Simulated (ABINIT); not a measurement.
**Phonon calculation of WB2 (part 2 of 2)**

The same run, continued: WB2 (P6/mmm, 3 atoms in the cell); Kohn-Sham DFT of a periodic cell, PBE, JTH PAW PBE v2.0, no spin polarisation (ABINIT 10.8.3); cutoff 435.38 eV, 12×12×12 k-mesh, Gaussian smearing of 0.1 eV. The structure derives from an entry of the Crystallography Open Database.

Geometry of the input (Å; fractional positions):
```
3.0200  0.0000  0.0000
-1.5100  2.6154  0.0000
0.0000  0.0000  3.0500
W  0.0000  0.0000  0.0000
B  0.6667  0.3333  0.5000
B  0.3333  0.6667  0.5000
```

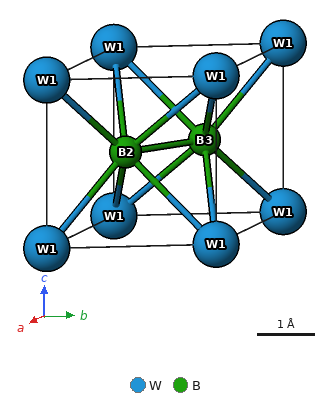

Fig. 1: The structure (ball-and-stick view of the cell of the calculation, seen slightly off an axis; atoms are numbered from 1 in the order of the input).

Output, continued:
```
--- !EnergyTerms
iteration_state     : {dtset: 1, }
comment             : Components of total free energy in Hartree
kinetic             :  1.09109122708268E+01
hartree             :  1.09404444652351E+01
xc                  : -1.01288020527869E+01
Ewald energy        : -6.75712850158626E+01
psp_core            :  6.82324990002705E+00
local_psp           : -2.95692208966760E+01
PAW spherical_terms :  3.84394773704394E+00
internal            : -7.47507535921927E+01
'-kT*entropy'       : -2.29348620224263E-04
total_energy        : -7.47509829408129E+01
total_energy_eV     : -2.03407786906920E+03
...

--- !EnergyTermsDC
iteration_state     : {dtset: 1, }
comment             : '"Double-counting" decomposition of free energy'
band_energy         : -7.83687593023665E+00
Ewald energy        : -6.75712850158626E+01
psp_core            :  6.82324990002705E+00
xc_dc               : -1.37261901514820E+01
PAW spherical_terms :  7.56034749295343E+00
internal            : -7.47507537046008E+01
'-kT*entropy'       : -2.29348620224263E-04
total_energy_dc     : -7.47509830532210E+01
total_energy_dc_eV  : -2.03407787212798E+03
...

--- !EnergyTermsWithPAWCore
iteration_state     : {dtset: 1, }
comment             : 'Components of total free energy, including PAW core contributions'
Total energy        : -1.61926257810778E+04
Total energy DC     : -1.61926257811902E+04
Total energy (eV)   : -4.40623794465537E+05
Total energy DC (eV): -4.40623794468595E+05
...

 Cartesian components of stress tensor (hartree/bohr^3)
  sigma(1 1)= -1.09169907E-03  sigma(3 2)=  0.00000000E+00
  sigma(2 2)= -1.09169907E-03  sigma(3 1)=  0.00000000E+00
  sigma(3 3)= -1.65993533E-03  sigma(2 1)=  0.00000000E+00

-Cartesian components of stress tensor (GPa)         [Pressure=  3.7692E+01 GPa]
- sigma(1 1)= -3.21188956E+01  sigma(3 2)=  0.00000000E+00
- sigma(2 2)= -3.21188956E+01  sigma(3 1)=  0.00000000E+00
- sigma(3 3)= -4.88369834E+01  sigma(2 1)=  0.00000000E+00

================================================================================
== DATASET  2 ==================================================================

--- !DatasetInfo
iteration_state: {dtset: 2, }
dimensions: {natom: 3, nkpt: 864, mband: 18, nsppol: 1, nspinor: 1, nspden: 1, mpw: 515, }
cutoff_energies: {ecut:  16.0, pawecutdg:  32.0, }
electrons: {nelect:   2.00000000E+01, charge:   0.00000000E+00, occopt:   7.00000000E+00, tsmear:   3.67493000E-03, }
meta: {optdriver: 1, rfphon: 1, }
...

 mkfilename : getwfk/=0, take file _WFK from output of DATASET   1.

 Exchange-correlation functional for the present dataset will be:
  GGA: Perdew-Burke-Ernzerhof functional - ixc=11
  J.P.Perdew, K.Burke, M.Ernzerhof, PRL 77, 3865 (1996)

 Real(R)+Recip(G) space primitive vectors, cartesian coordinates (Bohr,Bohr^-1):
 R(1)=  5.7069729  0.0000000  0.0000000  G(1)=  0.1752242  0.1011658  0.0000000
 R(2)= -2.8534865  4.9423835  0.0000000  G(2)=  0.0000000  0.2023315  0.0000000
 R(3)=  0.0000000  0.0000000  5.7636647  G(3)=  0.0000000  0.0000000  0.1735007
 Unit cell volume ucvol=  1.6257021E+02 bohr^3
 Angles (23,13,12)=  9.00000000E+01  9.00000000E+01  1.20000000E+02 degrees
 setup1 : take into account q-point for computing boxcut.

 Coarse grid specifications (used for wave-functions):

 getcut: wavevector=  0.0000  0.0000  0.0000  ngfft=  24  24  24
         ecut(hartree)=     16.000   => boxcut(ratio)=   2.31253

 getcut : COMMENT -
  Note that boxcut > 2.2 ; recall that boxcut=Gcut(box)/Gcut(sphere) = 2
  is sufficient for exact treatment of convolution.
  Such a large boxcut is a waste : you could raise ecut
  e.g. ecut=   21.391184 Hartrees makes boxcut=2

 Fine grid specifications (used for densities):

 getcut: wavevector=  0.0000  0.0000  0.0000  ngfft=  30  30  30
         ecut(hartree)=     32.000   => boxcut(ratio)=   2.04401
--------------------------------------------------------------------------------

 ==>  initialize data related to q vector <==

 The list of irreducible perturbations for this q vector is:
    1)    idir= 1    ipert=   1
    2)    idir= 3    ipert=   1
    3)    idir= 1    ipert=   2
    4)    idir= 3    ipert=   2

================================================================================

 The perturbation idir=   2  ipert=   1 is
 symmetric of a previously calculated perturbation.
 So, its SCF calculation is not needed.

 The perturbation idir=   2  ipert=   2 is
 symmetric of a previously calculated perturbation.
 So, its SCF calculation is not needed.

 The perturbation idir=   1  ipert=   3 is
 symmetric of a previously calculated perturbation.
 So, its SCF calculation is not needed.

 The perturbation idir=   2  ipert=   3 is
 symmetric of a previously calculated perturbation.
 So, its SCF calculation is not needed.

 The perturbation idir=   3  ipert=   3 is
 symmetric of a previously calculated perturbation.
 So, its SCF calculation is not needed.

--------------------------------------------------------------------------------
 Perturbation wavevector (in red.coord.)   0.000000  0.000000  0.000000
 Perturbation : displacement of atom   1   along direction   1
 Found     4 symmetries that leave the perturbation invariant.
 symkpt : the number of k-points, thanks to the symmetries,
 is reduced to   258 .

--------------------------------------------------------------------------------

--------------------------------------------------------------------------------

 dfpt_looppert : total number of electrons, from k and k+q
  fully or partially occupied states are    2.000000E+01 and    2.000000E+01.
 Initialisation of the first-order wave-functions :
  ireadwf=   0

--- !BeginCycle
iteration_state: {dtset: 2, }
solver: {iscf: 7, nstep: 80, nline: 4, wfoptalg: 10, }
tolerances: {tolvrs: 1.00E-09, }
...

     iter   2DEtotal(Ha)        deltaE(Ha) residm    vres2
-ETOT  1   743.51217350655      1.914E+03 4.057E+00 1.413E+06
 ETOT  2   14.187845274112     -7.293E+02 3.845E+00 2.379E+04
 ETOT  3   3.0372428871726     -1.115E+01 1.239E-01 4.943E+02
 ETOT  4   2.8089921469713     -2.283E-01 9.192E-03 1.736E+01
 ETOT  5   2.8005645780122     -8.428E-03 4.063E-04 3.876E-01
 ETOT  6   2.8003908085777     -1.738E-04 1.472E-04 1.336E-03
 ETOT  7   2.8003897857400     -1.023E-06 2.528E-06 6.776E-05
 ETOT  8   2.8003897808064     -4.934E-09 6.525E-07 4.536E-06
 ETOT  9   2.8003897806429     -1.635E-10 1.182E-08 4.106E-07
 ETOT 10   2.8003897805883     -5.457E-11 3.132E-09 3.910E-08
 ETOT 11   2.8003897805852     -3.183E-12 9.866E-11 3.584E-09
 ETOT 12   2.8003897805861      9.095E-13 2.164E-11 3.169E-10

 At SCF step   12       vres2   =  3.17E-10 < tolvrs=  1.00E-09 =>converged.
================================================================================

 ----iterations are completed or convergence reached----

 Mean square residual over all n,k,spin=   11.442E-15; max=  21.642E-12

 2DEtotal=    0.2800389781E+01 Ha. Also 2DEtotal=    0.762024879588E+02 eV
    (2DErelax=    1.1736215705E+03 Ha. 2DEnonrelax=   -1.1708211808E+03 Ha)
    (  non-var. 2DEtotal :    2.8003200988E+00 Ha)

--------------------------------------------------------------------------------
 Perturbation wavevector (in red.coord.)   0.000000  0.000000  0.000000
 Perturbation : displacement of atom   1   along direction   3
 Found    12 symmetries that leave the perturbation invariant.
 symkpt : the number of k-points, thanks to the symmetries,
 is reduced to   114 .

--------------------------------------------------------------------------------

--------------------------------------------------------------------------------

 dfpt_looppert : total number of electrons, from k and k+q
  fully or partially occupied states are    2.000000E+01 and    2.000000E+01.
 Initialisation of the first-order wave-functions :
  ireadwf=   0

--- !BeginCycle
iteration_state: {dtset: 2, }
solver: {iscf: 7, nstep: 80, nline: 4, wfoptalg: 10, }
tolerances: {tolvrs: 1.00E-09, }
...

     iter   2DEtotal(Ha)        deltaE(Ha) residm    vres2
-ETOT  1   1069.1465821071      2.256E+03 7.096E+00 2.473E+06
 ETOT  2   21.300404492490     -1.048E+03 3.370E+00 3.611E+04
 ETOT  3   7.3118998119407     -1.399E+01 1.676E-01 5.404E+02
 ETOT  4   7.0852020417000     -2.267E-01 3.547E-03 2.008E+01
 ETOT  5   7.0768646614269     -8.337E-03 2.680E-04 1.828E-01
 ETOT  6   7.0767509669039     -1.137E-04 2.508E-05 4.353E-03
 ETOT  7   7.0767491177807     -1.849E-06 1.585E-06 8.409E-05
 ETOT  8   7.0767491052860     -1.249E-08 1.352E-07 4.135E-06
 ETOT  9   7.0767491052647     -2.115E-11 9.392E-09 3.779E-07
 ETOT 10   7.0767491053020      3.706E-11 7.879E-10 3.315E-08
 ETOT 11   7.0767491053024      4.547E-13 5.552E-11 3.551E-09
 ETOT 12   7.0767491053047      2.274E-12 4.717E-12 4.945E-10

 At SCF step   12       vres2   =  4.95E-10 < tolvrs=  1.00E-09 =>converged.
================================================================================

 ----iterations are completed or convergence reached----

 Mean square residual over all n,k,spin=   50.340E-16; max=  47.174E-13

 2DEtotal=    0.7076749105E+01 Ha. Also 2DEtotal=    0.192568153270E+03 eV
    (2DErelax=    1.1942463132E+03 Ha. 2DEnonrelax=   -1.1871695641E+03 Ha)
    (  non-var. 2DEtotal :    7.0768931255E+00 Ha)

--------------------------------------------------------------------------------
 Perturbation wavevector (in red.coord.)   0.000000  0.000000  0.000000
 Perturbation : displacement of atom   2   along direction   1
 Found     2 symmetries that leave the perturbation invariant.
 symkpt : the number of k-points, thanks to the symmetries,
 is reduced to   444 .

--------------------------------------------------------------------------------

--------------------------------------------------------------------------------

 dfpt_looppert : total number of electrons, from k and k+q
  fully or partially occupied states are    2.000000E+01 and    2.000000E+01.
 Initialisation of the first-order wave-functions :
  ireadwf=   0

--- !BeginCycle
iteration_state: {dtset: 2, }
solver: {iscf: 7, nstep: 80, nline: 4, wfoptalg: 10, }
tolerances: {tolvrs: 1.00E-09, }
...

     iter   2DEtotal(Ha)        deltaE(Ha) residm    vres2
-ETOT  1   17.763811158852     -5.483E+01 7.918E-01 2.798E+04
 ETOT  2   6.5197847821977     -1.124E+01 1.722E-01 1.584E+03
 ETOT  3   5.8380033802336     -6.818E-01 2.449E-02 1.539E+00
 ETOT  4   5.8370783771346     -9.250E-04 5.277E-04 7.526E-02
 ETOT  5   5.8370484132719     -2.996E-05 9.435E-05 5.487E-04
 ETOT  6   5.8370481927359     -2.205E-07 2.437E-06 3.370E-05
 ETOT  7   5.8370481799409     -1.279E-08 6.074E-07 9.917E-07
 ETOT  8   5.8370481797068     -2.341E-10 1.612E-08 3.455E-08
 ETOT  9   5.8370481797067     -8.527E-14 4.082E-09 3.057E-09
 ETOT 10   5.8370481797066     -1.137E-13 1.073E-10 2.717E-10

 At SCF step   10       vres2   =  2.72E-10 < tolvrs=  1.00E-09 =>converged.
================================================================================

 ----iterations are completed or convergence reached----

 Mean square residual over all n,k,spin=   58.186E-15; max=  10.727E-11

 2DEtotal=    0.5837048180E+01 Ha. Also 2DEtotal=    0.158834172554E+03 eV
    (2DErelax=   -6.6760469712E+01 Ha. 2DEnonrelax=    7.2597517891E+01 Ha)
    (  non-var. 2DEtotal :    5.8370562904E+00 Ha)

--------------------------------------------------------------------------------
 Perturbation wavevector (in red.coord.)   0.000000  0.000000  0.000000
 Perturbation : displacement of atom   2   along direction   3
 Found     6 symmetries that leave the perturbation invariant.
 symkpt : the number of k-points, thanks to the symmetries,
 is reduced to   186 .

--------------------------------------------------------------------------------

--------------------------------------------------------------------------------

 dfpt_looppert : total number of electrons, from k and k+q
  fully or partially occupied states are    2.000000E+01 and    2.000000E+01.
 Initialisation of the first-order wave-functions :
  ireadwf=   0

--- !BeginCycle
iteration_state: {dtset: 2, }
solver: {iscf: 7, nstep: 80, nline: 4, wfoptalg: 10, }
tolerances: {tolvrs: 1.00E-09, }
...

     iter   2DEtotal(Ha)        deltaE(Ha) residm    vres2
-ETOT  1   24.453876229641     -4.686E+01 6.183E-01 5.780E+04
 ETOT  2   5.0956100643868     -1.936E+01 8.568E-02 2.325E+03
 ETOT  3   4.2518321739529     -8.438E-01 1.463E-02 7.136E+00
 ETOT  4   4.2481441623840     -3.688E-03 1.310E-04 1.110E-01
 ETOT  5   4.2480954964073     -4.867E-05 1.279E-05 9.187E-04
 ETOT  6   4.2480950989733     -3.974E-07 9.632E-07 3.992E-05
 ETOT  7   4.2480950853884     -1.358E-08 1.111E-07 1.271E-06
 ETOT  8   4.2480950850871     -3.012E-10 8.417E-09 9.020E-08
 ETOT  9   4.2480950850774     -9.763E-12 1.025E-09 5.535E-09
 ETOT 10   4.2480950850775      9.948E-14 7.827E-11 7.491E-10

 At SCF step   10       vres2   =  7.49E-10 < tolvrs=  1.00E-09 =>converged.
================================================================================

 ----iterations are completed or convergence reached----

 Mean square residual over all n,k,spin=   52.838E-15; max=  78.272E-12

 2DEtotal=    0.4248095085E+01 Ha. Also 2DEtotal=    0.115596556170E+03 eV
    (2DErelax=   -6.7069755540E+01 Ha. 2DEnonrelax=    7.1317850625E+01 Ha)
    (  non-var. 2DEtotal :    4.2481116680E+00 Ha)

================================================================================

 ---- first-order wavefunction calculations are completed ----

 ==> Compute Derivative Database <==

  Dynamical matrix, in cartesian coordinates,
   if specified in the inputs, asr has been imposed
     j1       j2             matrix element
  dir pert dir pert     real part    imaginary part

   1    1   1    1         0.0847976912         0.0000000000
   1    1   1    2        -0.0423988456        -0.0000000000
   1    1   1    3        -0.0423988456        -0.0000000000

   2    1   2    1         0.0847976911         0.0000000000
   2    1   2    2        -0.0423988456         0.0000000000
   2    1   2    3        -0.0423988456        -0.0000000000

   3    1   3    1         0.2115665098         0.0000000000
   3    1   3    2        -0.1057832549         0.0000000000
   3    1   3    3        -0.1057832549        -0.0000000000

   1    2   1    1        -0.0423990171         0.0000000000
   1    2   1    2         0.1792154149        -0.0000000000
   1    2   1    3        -0.1368163978         0.0000000000

   2    2   2    1        -0.0423990171        -0.0000000000
   2    2   2    2         0.1792154149         0.0000000000
   2    2   2    3        -0.1368163978         0.0000000000

   3    2   3    1        -0.1057834437        -0.0000000000
   3    2   3    2         0.1278078153         0.0000000000
   3    2   3    3        -0.0220243717         0.0000000000

   1    3   1    1        -0.0423990171         0.0000000000
   1    3   1    2        -0.1368163978        -0.0000000000
   1    3   1    3         0.1792154149        -0.0000000000

   2    3   2    1        -0.0423990171         0.0000000000
   2    3   2    2        -0.1368163978        -0.0000000000
   2    3   2    3         0.1792154149        -0.0000000000

   3    3   3    1        -0.1057834437         0.0000000000
   3    3   3    2        -0.0220243717        -0.0000000000
   3    3   3    3         0.1278078153        -0.0000000000

  Phonon wavevector (reduced coordinates) :  0.00000  0.00000  0.00000
 Phonon energies in Hartree :
   0.000000E+00  0.000000E+00  0.000000E+00  1.550634E-03  1.550634E-03
   2.449291E-03  2.757335E-03  4.004538E-03  4.004538E-03
 Phonon frequencies in cm-1    :
   0.000000E+00  0.000000E+00  0.000000E+00  3.403248E+02  3.403248E+02
   5.375572E+02  6.051651E+02  8.788945E+02  8.788945E+02

== END DATASET(S) ==============================================================
================================================================================

 -outvars: echo values of variables after computation  --------
            acell      1.8897261259E+00  1.8897261259E+00  1.8897261259E+00 Bohr
           etotal1    -7.4750983053E+01
           etotal2     4.2480950851E+00
            fcart1    -0.0000000000E+00 -0.0000000000E+00 -0.0000000000E+00
                       7.3721362178E-31  1.2768914490E-30 -0.0000000000E+00
                      -7.3721362178E-31 -1.2768914490E-30 -0.0000000000E+00
            fcart2     0.0000000000E+00  0.0000000000E+00  0.0000000000E+00
                       0.0000000000E+00  0.0000000000E+00  0.0000000000E+00
                       0.0000000000E+00  0.0000000000E+00  0.0000000000E+00
            rprim      3.0200000000E+00  0.0000000000E+00  0.0000000000E+00
                      -1.5100000000E+00  2.6153967194E+00  0.0000000000E+00
                       0.0000000000E+00  0.0000000000E+00  3.0500000000E+00
           strten1    -1.0916990716E-03 -1.0916990707E-03 -1.6599353278E-03
                       0.0000000000E+00  0.0000000000E+00  0.0000000000E+00
           strten2     0.0000000000E+00  0.0000000000E+00  0.0000000000E+00
                       0.0000000000E+00  0.0000000000E+00  0.0000000000E+00
           xangst      0.0000000000E+00  0.0000000000E+00  0.0000000000E+00
                       1.5100000000E+00  8.7179890647E-01  1.5250000000E+00
                       2.2452737528E-17  1.7435978129E+00  1.5250000000E+00
             xred      0.0000000000E+00  0.0000000000E+00  0.0000000000E+00
                       6.6666666667E-01  3.3333333333E-01  5.0000000000E-01
                       3.3333333333E-01  6.6666666667E-01  5.0000000000E-01
 Calculation completed.
```

Summary:

```csv
quantity,value
outcome,converged
space group (tolerance 0.01 Å),P6/mmm (191)
electrons treated,20
free energy,−2034.0779 eV
Fermi energy of the self-consistent step,13.096 eV
pressure,37.69 GPa
largest force (length of the vector),under 0.001 eV/Å
```

Remarks:

Spin–orbit coupling is left out, which matters for W. The cell is under a pressure of 38 GPa at this level, so it is not at its volume of zero pressure.

Hardware used: 4 MPI ranks of Intel Xeon at 2.5 GHz (Skylake/Cascade Lake). The host was shared with other jobs.
